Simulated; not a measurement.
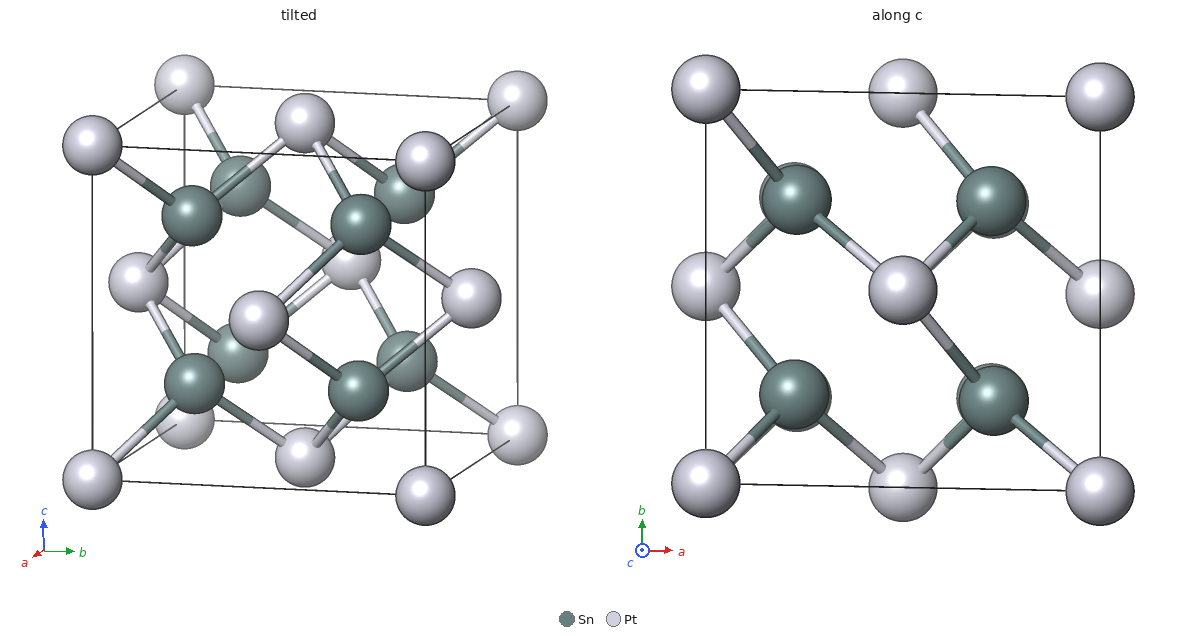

Ball-and-stick drawing of the structure, looking slightly off an axis and along the c axis. The edges of the drawn cell (a repeat of the simulation cell) are marked.

Explain the picture.

This is Sn₂Pt. Strictly the space group is C2 (No. 5, within 0.01 Å). It is a distorted form of a face-centred cubic structure, space group Fm-3m (No. 225) within 0.45 Å: fluorite (CaF₂ type). With Z = 4, the cell contains 8 Sn, 4 Pt.

Its origin is a structure as deposited in the Crystallography Open Database. The cell was then strained or its atoms displaced on purpose. A calculation with the program used it as input.

At this level of theory the run's own cell isn't at rest (compressed, at 4 GPa and force components up to 1.1 eV/Å), so its distances can differ from those at equilibrium, the more so the softer the solid.

The PBE single point behind this (3 atoms in its input) needed 66 s of wall time on one thread (processor not recorded). Command: `dft run input.yaml --threads 1 --pin off --max-ram 1331MiB --backend cpu --events-out ev --progress --plain --runs-dir out`. The program was a development build.
